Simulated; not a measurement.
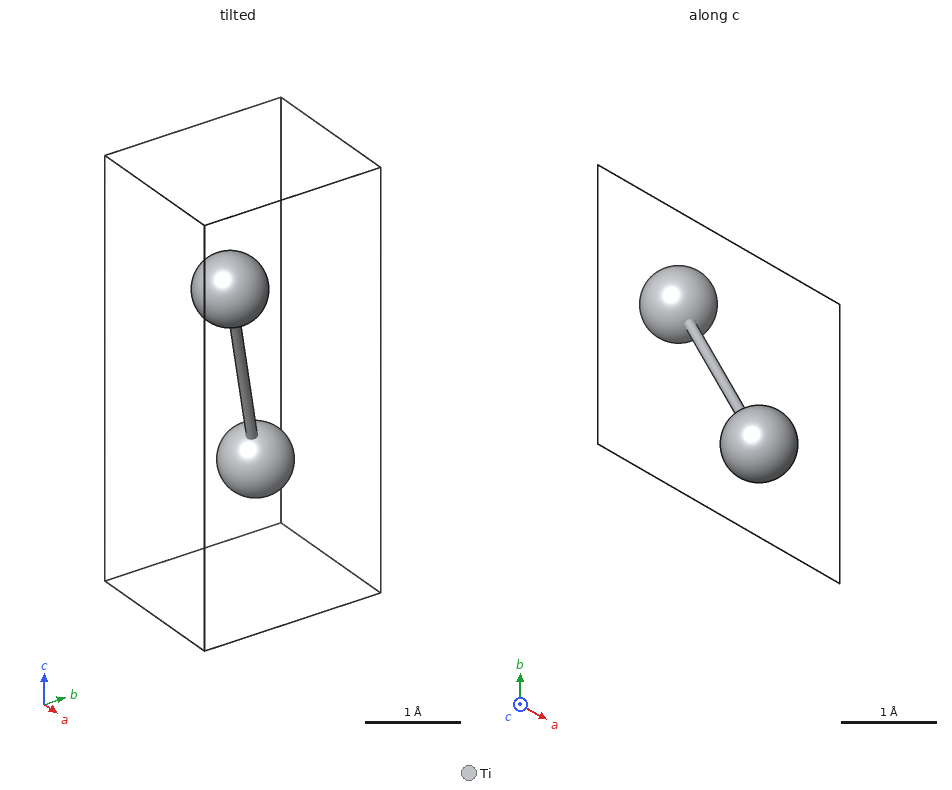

The crystal in a ball-and-stick representation, seen slightly off an axis and along the c axis. Lines trace the edges of the conventional unit cell.

Ti, hexagonal close-packed (Mg type), space group P6_3/mmc (No. 194), a = 2.939 Å, b = 2.939 Å, c = 4.650 Å, α = 90.00°, β = 90.00°, γ = 120.00°. Its origin is a structure as deposited in the Crystallography Open Database. Earlier steps of the study, as a rule a relaxation of our own, may have changed the cell and positions, so they can lie some per cent off the listed ones. It was run through an electronic-structure code as a DFT input.

This one geometry was computed with an electronic-structure code (DFT, plane waves, PAW) at three levels of theory: PBE, LDA and r2SCAN.

**Which level gives the highest pressure at this volume, and what does that say about its equilibrium volume?**

Highest: PBE (0.0 GPa), which points to the largest equilibrium volume. Lowest, with the smallest volume: LDA (-8.5 GPa). Levels within 0.5 GPa of each other can't be told apart.

**How does the band gap change with the level of theory?**

All levels give a metal.

**Collect the results in a table.**

| level | cutoff (eV) | k-mesh of the run's cell | gap (eV) | pressure (GPa) |
| --- | --- | --- | --- | --- |
| PBE | 420 | 18×18×10 | metal | 0.0 |
| LDA | 420 | 18×18×10 | metal | -8.5 |
| r2SCAN | 500 | 18×18×10 | metal | -0.6 |

Gaps are taken on the k-mesh, the band path or extra points of each run.

Wall-clock times with 2 atoms in the input: PBE single point, 20 s on one thread of Arm Neoverse V2; LDA single point, 28 s on one thread of Intel Xeon Platinum 8259CL (Skylake/Cascade Lake); r2SCAN single point, 65 s on one thread of Intel Xeon Platinum 8259CL (Skylake/Cascade Lake). Each time covers all that its run computed. The hosts were shared, so the times are rough. The program was a development build.
